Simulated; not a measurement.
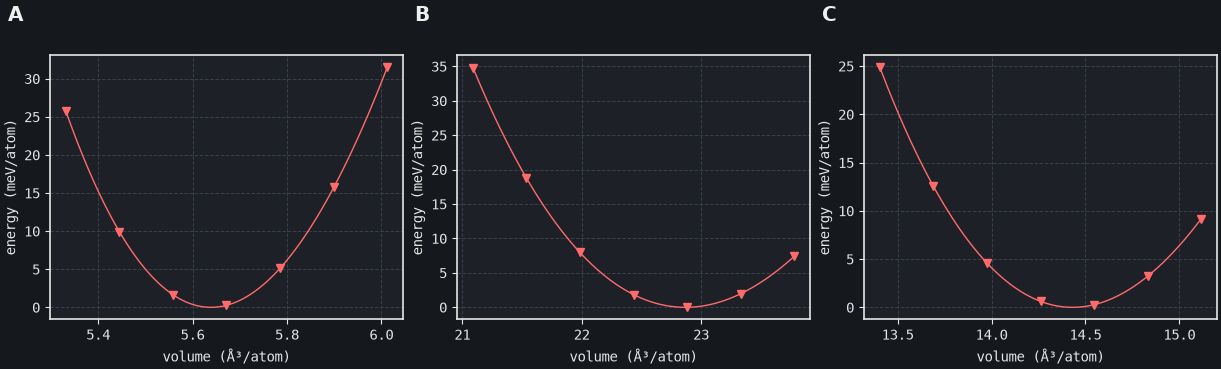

Each panel shows the energy against volume for one of these solids: As, Cmce (No. 64); BeS, F-43m (No. 216); C, Fd-3m (No. 227).

Calculation: all-electron LAPW DFT, no spin polarisation; energies at scaled volumes of the given cell, shape and fractions fixed, counted from the fit's minimum, third-order Birch-Murnaghan fit. Level: r2SCAN.

Which panel belongs to which solid?

Answer. A is C (energy from 0.26 meV/atom to 31.50 meV/atom, V0 5.639 Å³/atom, B0 451 GPa); B is As (energy from 0.01 meV/atom to 34.84 meV/atom, V0 22.87 Å³/atom, B0 69.9 GPa); C is BeS (energy from 0.27 meV/atom to 24.88 meV/atom, V0 14.43 Å³/atom, B0 97.3 GPa).

For As, limits of the calculation: the atomic fractions, and in a volume scan the shape, are frozen while scaling, which makes layered, chain and framework solids too stiff.

Timing: 3 timed runs behind this (r2SCAN equation of state; inputs of 2 to 4 atoms) took 44 s to 6.2 min of wall time each, on 1 to 2 threads of Arm Neoverse V1 or Intel Xeon at 2.5 GHz (Skylake/Cascade Lake). The hosts were shared with other jobs. The program was a development build.
